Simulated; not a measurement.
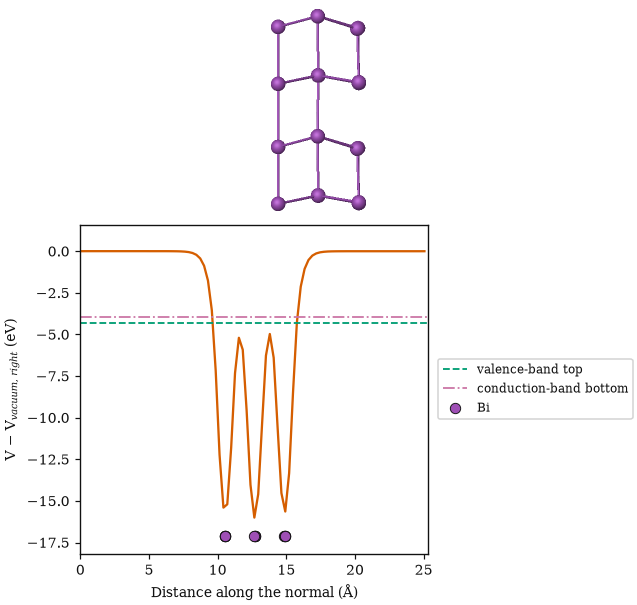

Plane-averaged electrostatic potential energy of an electron across the slab; circles at the bottom mark the heights of the atoms. The structure is drawn too.

The input:

```
crystal:
  lattice:
    - [9.3713694617, 0.0, 0.0]
    - [0.3011862099, 6.5122427808, 0.0]
    - [0.0, 0.0, 25.3374906248]
  atoms:
    - { symbol: Bi, position: [0.0128838755, 0.2628838755, 0.31573766] }
    - { symbol: Bi, position: [0.5128838755, 0.2628838755, 0.31573766] }
    - { symbol: Bi, position: [0.9871161245, 0.7371161245, 0.31573766] }
    - { symbol: Bi, position: [0.4871161245, 0.7371161245, 0.31573766] }
    - { symbol: Bi, position: [0.7384471193, 0.6684472428, 0.4016396111] }
    - { symbol: Bi, position: [0.2393982239, 0.6660900417, 0.4013092907] }
    - { symbol: Bi, position: [0.7622769947, 0.1745795595, 0.4004912461] }
    - { symbol: Bi, position: [0.2611064837, 0.1732433194, 0.4004159285] }
    - { symbol: Bi, position: [0.5058605572, 0.2781166987, 0.4851562627] }
    - { symbol: Bi, position: [0.0063086016, 0.2725397438, 0.4866687913] }
    - { symbol: Bi, position: [0.4918494829, 0.730167418, 0.4884582937] }
    - { symbol: Bi, position: [0.9943249331, 0.724325025, 0.4885289528] }
basis:
  ecutwfc: 420
kpoints:
  mp_grid: { grid: [2, 3, 1] }
hamiltonian:
  xc: pbe
  dispersion: d3bj
scf:
  occupations: { method: gaussian, width: 0.1 }
output:
  forces: true
  eigenvalues: true
  write_density: true
  volumetric_format: npy
efield:
  axis: 3
  dipole_correction: true
  ramp_width: 0.04
```

Command:
```bash
dft run input.yaml --threads 4 --pin off --max-ram 10240MiB --backend cpu --events-out ev --progress --plain --runs-dir out
```

Question: What are the ionisation potential and the electron affinity of the slab?

Answer: From the vacuum level at the right face the ionisation potential is 4.32 eV and the electron affinity 3.95 eV; the left face gives the same. The slab's gap, their difference before rounding, is 0.38 eV. The two vacuum levels nearly agree, so the slab has next to no dipole along its normal.

Question: How thick are slab and vacuum?

Answer: The outermost atoms are 4.4 Å apart, which leaves 21.0 Å of vacuum in a cell 25.3 Å high.

The atoms aren't at rest in this cell (largest force 0.4 eV/Å), so the relaxed material can differ. Spin-orbit coupling is left out, which matters for Bi.

Time and hardware: the PBE+D3(BJ) single point behind this (12 atoms in its input) needed 17 s on 4 threads of Arm Neoverse V2, with a peak memory of 2.7 GiB. The host was shared, and the program was a development build.
